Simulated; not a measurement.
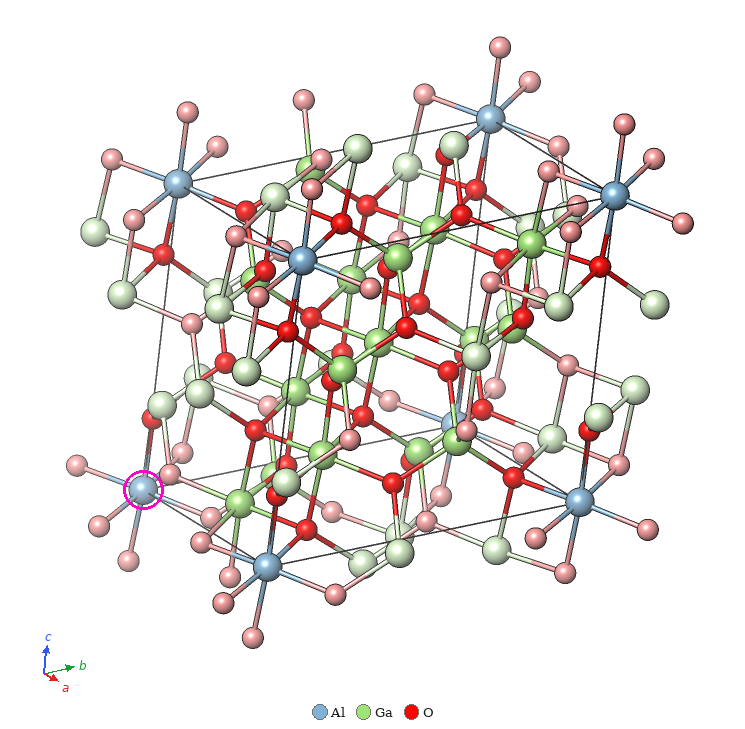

Structure drawing (ball-and-stick), viewed slightly off an axis. The frame is the simulation cell; atoms at its boundary are shown with their periodic copies. Bonds that leave the box are completed with the atoms at their other ends, in fainter colours.

The cell is given by a = 7.541 Å, b = 7.654 Å, c = 8.421 Å, α = 72.48°, β = 75.38°, γ = 67.31°.

The composition is AlGa15O24.

> How far does the bonding extend?

The bonds build a three-dimensional framework.

> Identify the circled atom and its coordination.

It is the only aluminium atom in the cell, bonded to six O in a distorted octahedral arrangement at about 1.9 to 2.0 Å.

The initial geometry was a structure listed in the Materials Project, repeated into a supercell with a point defect put in. The atoms were relaxed in a fixed cell with DFT PBEsol, scalar-relativistic, plane waves, PAW.

Timing: the PBEsol relaxation behind this (40 atoms in its input) took 94 s (wall time) on 8 threads of Arm Neoverse N1, with a peak memory of 2 GiB. The host was shared, and the program was a development build.
